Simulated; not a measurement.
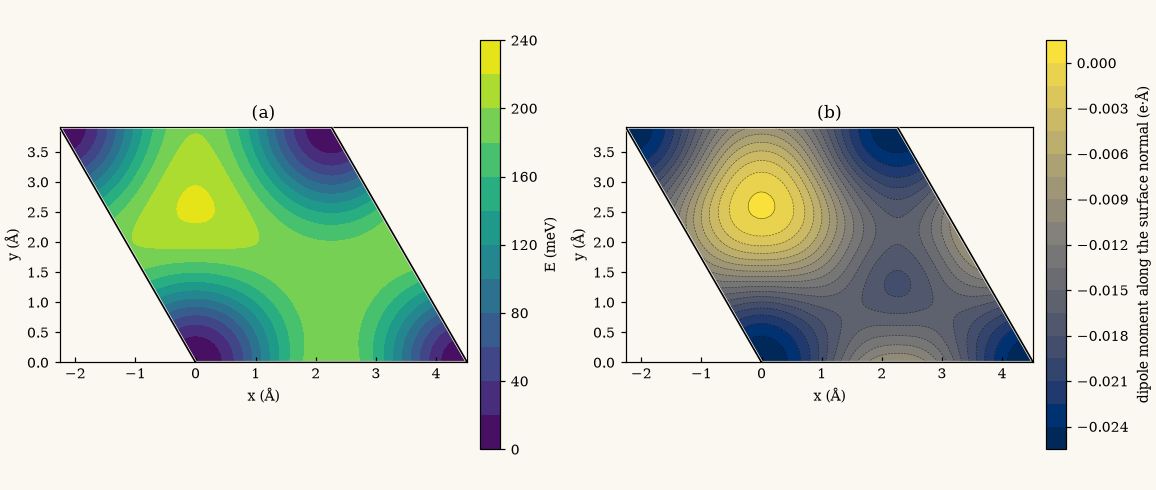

CO on a Ti(111) slab cut from the Im-3m phase, its upper half relaxed before the scan (6 atoms of substrate and one adsorbate in a 1 × 1 cell). 
- CO (O end down) is moved over the surface cell at a fixed height above a rigid substrate; the origin of the map has the adsorbate above Ti6; the height is held at 2.70 Å.
- Places are given modulo a cell vector. The map is drawn in real space over the plane of the surface.
- Grid: 9 × 9 points; 19 points were computed and 62 follow by symmetry.
- All energies are given in meV relative to the lowest grid point.
- With one adsorbate in each 1 × 1 cell, its nearest image is 4.5 Å away, so neighbouring adsorbates interact. At a fixed height the lowest place need not be the adsorption site. The runs have no spin polarisation; a magnetic state may lie lower.
- Method: DFT PBE+D3(BJ), scalar-relativistic, plane waves, PAW. Settings: cutoff 420 eV, k-mesh 6×6×1, gaussian smearing 0.1 eV, no spin polarisation.

Panel (a) is the energy and panel (b) the computed dipole moment along the surface normal on the same grid.

The picture shows filled contours, the outline of one cell of the plane. Between grid points the surface is interpolated.

How does the dipole moment along the surface normal vary over the map, and what is it at the lowest grid point?

It runs from −0.03 e·Å at the top site over a surface Ti atom, (0/9, 0/9) of the cell vectors to 0.00 e·Å at a threefold hollow over a second-layer Ti atom, (3/9, 6/9) of the cell vectors. At the lowest grid point, the top site over a surface Ti atom, (0/9, 0/9) of the cell vectors, it is −0.03 e·Å.

```
second ↓, first →    0/9    1/9    2/9    3/9    4/9    5/9    6/9    7/9    8/9
              8/9  −0.02  −0.02  −0.01  −0.01   0.00  −0.01  −0.01  −0.02  −0.02
              7/9  −0.02  −0.01  −0.01   0.00   0.00  −0.01  −0.01  −0.02  −0.02
              6/9  −0.01  −0.01   0.00   0.00   0.00  −0.01  −0.01  −0.02  −0.02
              5/9  −0.01   0.00   0.00   0.00   0.00  −0.01  −0.01  −0.02  −0.01
              4/9  −0.01  −0.01  −0.01  −0.01  −0.01  −0.01  −0.02  −0.02  −0.01
              3/9  −0.01  −0.01  −0.01  −0.01  −0.01  −0.02  −0.02  −0.02  −0.01
              2/9  −0.02  −0.02  −0.02  −0.02  −0.02  −0.02  −0.02  −0.02  −0.02
              1/9  −0.02  −0.02  −0.02  −0.02  −0.01  −0.01  −0.01  −0.02  −0.02
              0/9  −0.03  −0.02  −0.02  −0.01  −0.01  −0.01  −0.01  −0.02  −0.02
```

PAW datasets: the set soft_1.

Cost: the run behind this (8 atoms in its input) took 6.6 min (wall time) on one thread of AMD EPYC 9R45 (Zen 5). The command was `dft run input.yaml --threads 1 --pin off --max-ram 3072MiB --backend cpu --events-out ev --progress --plain --runs-dir out`. The host was shared, so the time is rough. The program was a development build.
